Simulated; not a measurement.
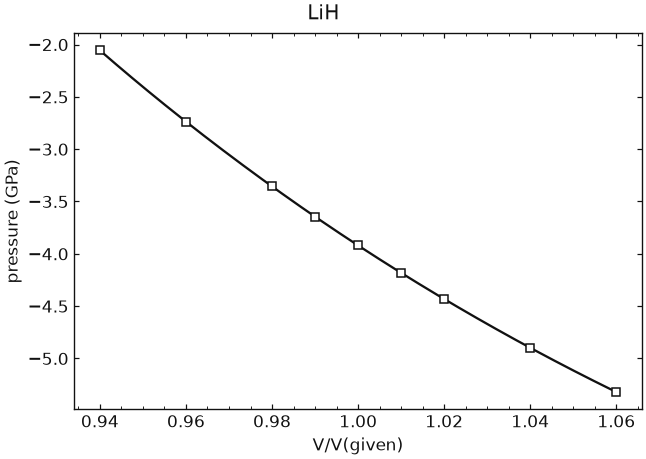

The figure shows the pressure against V/V(given) for LiH, space group Fm-3m (No. 225).

Starting cell:
```
CELL_PARAMETERS angstrom
0.00000 2.03250 2.03250
2.03250 0.00000 2.03250
2.03250 2.03250 0.00000
ATOMIC_POSITIONS crystal
Li 0.00000 0.00000 0.00000
H 0.50000 0.50000 0.50000
```

Computed with an electronic-structure code: periodic Kohn-Sham DFT of a crystal at fixed atoms, scaled to the stated factor times the given cell; pressure positive in compression. Level: LDA.

- method: frozen-core PAW
- relativity: scalar
- k mesh: 11×11×11
- occupations: Fermi–Dirac
- smearing width: 0.03 eV
- wave cutoff: 420 eV
- PAW set: soft_2

V(given) is 8.40 Å³/atom.

### What does the pressure do across the range?

It falls from −2.056 GPa at V/V(given) 0.94 to −5.321 GPa at 1.06.

Limits of the calculation: PAW files made with PBE; the volumes run don't bracket the minimum of the energy, so any equilibrium value is extrapolated.

The computed values:

```json
{"V/V(given)": "0.94", "pressure (GPa)": "-2.056"}
{"V/V(given)": "0.96", "pressure (GPa)": "-2.737"}
{"V/V(given)": "0.98", "pressure (GPa)": "-3.356"}
{"V/V(given)": "0.99", "pressure (GPa)": "-3.645"}
{"V/V(given)": "1.00", "pressure (GPa)": "-3.920"}
{"V/V(given)": "1.01", "pressure (GPa)": "-4.182"}
{"V/V(given)": "1.02", "pressure (GPa)": "-4.432"}
{"V/V(given)": "1.04", "pressure (GPa)": "-4.898"}
{"V/V(given)": "1.06", "pressure (GPa)": "-5.321"}
```

Run times: 9 timed runs behind this (inputs of 2 atoms) took 0.59 to 5.7 s of wall time each (median 0.67 s), on one thread of Intel Xeon 6975P-C (Granite Rapids). Launch command: `dft run input.yaml --threads 1 --pin off --max-ram 3072MiB --backend cpu --events-out ev --progress --plain --runs-dir out`. The hosts were shared, so the times are rough. The program was a development build.
